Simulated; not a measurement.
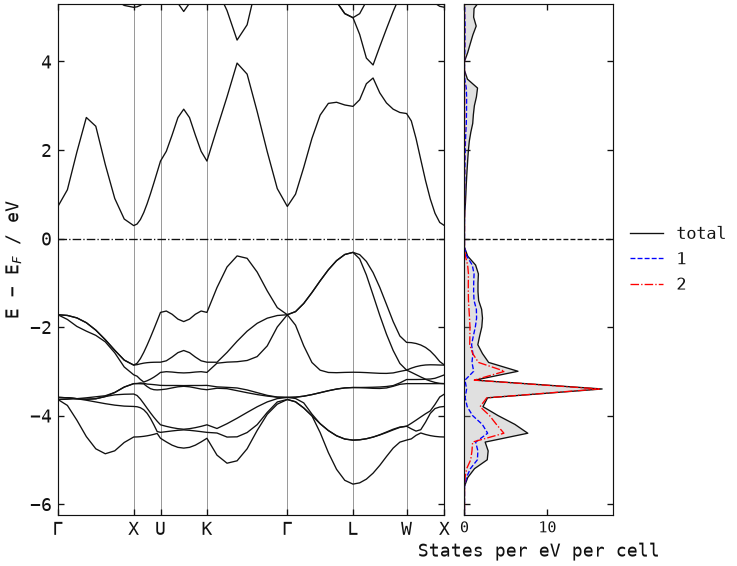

Band structure and density of states. Energies are counted from the Fermi level. The path runs straight from each named point to the next. The partial curves are projected on atomic shells; they sum to less than the total at higher energies, where shells without a projector contribute.

The material is AgI, space group Fm-3m (No. 225), 2 atoms in the cell; a = 4.29 Å, b = 4.29 Å, c = 4.29 Å, α = 60.00°, β = 60.00°, γ = 60.00°.

Method: DFT, PBE, all-electron LAPW, scalar-relativistic, no spin polarisation, 8×8×8 k mesh, Fermi-Dirac smearing of 0.02 eV.

**The numbered curves are projections. Which is which? The candidates: Ag 4d, I 5p.**

1 is I 5p; 2 is Ag 4d.

**Read off the fundamental gap and say whether it is direct.**

The bands leave a gap. The gap along this path is 0.60 eV and indirect, from the valence-band top at L to the conduction-band bottom at X; the smallest direct gap is 2.45 eV, at Γ.

Spin-orbit coupling is left out, which matters for I.

Cost: the run behind this (2 atoms in its input) took 18 s of wall time on one thread (processor not recorded). The program was a development build.
